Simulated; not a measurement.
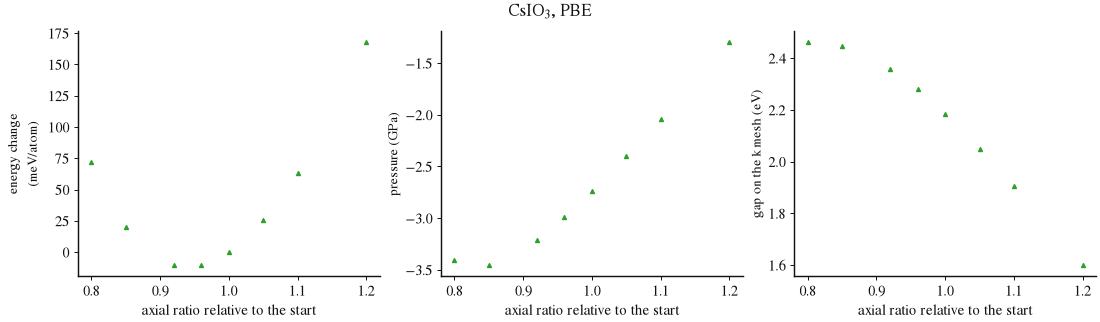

Plotted: energy change, pressure and gap on the k mesh against relative axial ratio for CsIO₃, space group R3m (No. 160).

The given structure:
```yaml
crystal:
  lattice:
    - [3.30255, 1.90673, 2.69567]
    - [-3.30255, 1.90673, 2.69567]
    - [0.00000, -3.81346, 2.69567]
  atoms:
    - { symbol: Cs, position: [0.31190, 0.31190, 0.31190] }
    - { symbol: I, position: [0.80330, 0.80330, 0.80330] }
    - { symbol: O, position: [0.81170, 0.39860, 0.81170] }
    - { symbol: O, position: [0.81170, 0.81170, 0.39860] }
    - { symbol: O, position: [0.39860, 0.81170, 0.81170] }
```

Method: deformation of a crystal at fixed volume, lengths along the axis scaled against those across it, fractional coordinates fixed, by plane-wave density functional theory with PAW datasets, free energies less that of the undisturbed cell, pressure positive in compression; scalar-relativistic. Level: PBE, no spin polarisation.

wave cutoff 420 eV; k mesh 6×6×6; occupations Gaussian; smearing width 0.05 eV; k shift (0, 0, 0) (mesh steps); start as given; path axial; axis direction (0, 0, 1) (Cartesian unit vector).

### Where does the curve of the energy change have its lowest point?

The lowest computed point is at relative axial ratio 0.92 (−11 meV/atom), and no other minimum shows.

### How does the pressure vary with relative axial ratio?

It goes from −3.408 GPa at relative axial ratio 0.80 to −1.299 GPa at 1.20, not monotonically, with a low of −3.457 GPa at 0.85.

Caveats: reference crystal is not relaxed; the atomic fractions, and in a volume scan the shape, are frozen while scaling, which makes layered, chain and framework solids too stiff.

Cost: 8 of the runs behind this (PBE single point; inputs of 5 atoms) took 15 to 16 s of wall time each (median 15 s), on one thread (processor not recorded). Launch command: `dft run input.yaml --threads 1 --pin off --max-ram 1228MiB --backend cpu --events-out ev --progress --plain --runs-dir out`. The program was a development build.
